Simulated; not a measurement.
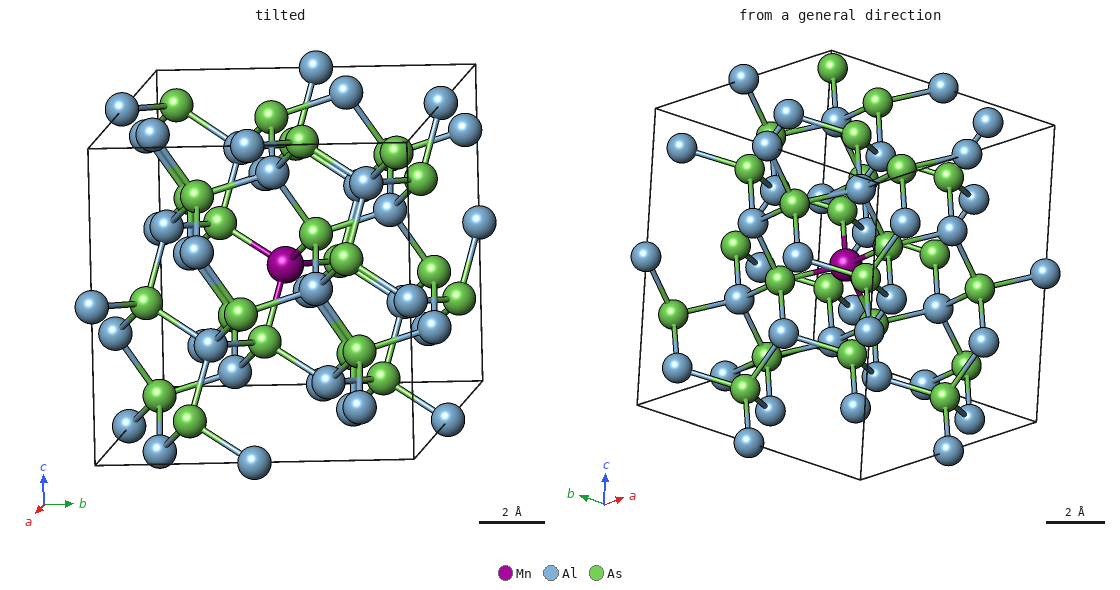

An orthographic ball-and-stick view of the structure, slightly off an axis and from a general direction. The edges of the supercell are marked. The host is AlAs, in a cell of 48 sites, and the cell carries a charge of -1.

### What defect is present?

Manganese on an aluminium site (a substitutional impurity). It is bonded to four As in a tetrahedral arrangement at about 2.5 Å.

Results below were computed with DFT PBE, scalar-relativistic, plane waves, PAW; the settings were a kinetic-energy cutoff of 420 eV, a 2×2×2 grid in reciprocal space, Gaussian smearing of 0.01 eV, collinear spins.

### Is a magnetic moment found?

Yes, a net moment of 5.0 μB per cell in this solution.

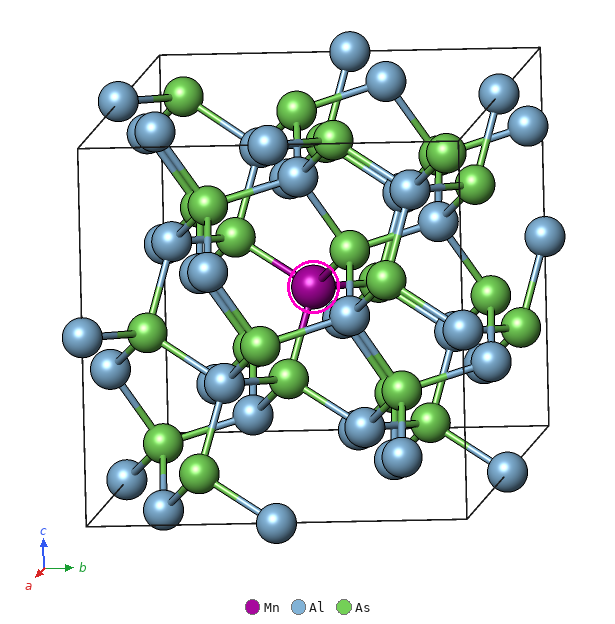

The same cell with a ring at the defect's site.

The atoms were relaxed in the host's cell with the program, DFT PBE, scalar-relativistic, plane waves, PAW.

Cost: a run of the PBE relaxation behind this (48 atoms in its input) needed 4.2 min of wall time on 4 threads of Arm Neoverse V1, with a peak memory of 4.9 GiB. The machine was shared, so the time is rough. The program was a development build.
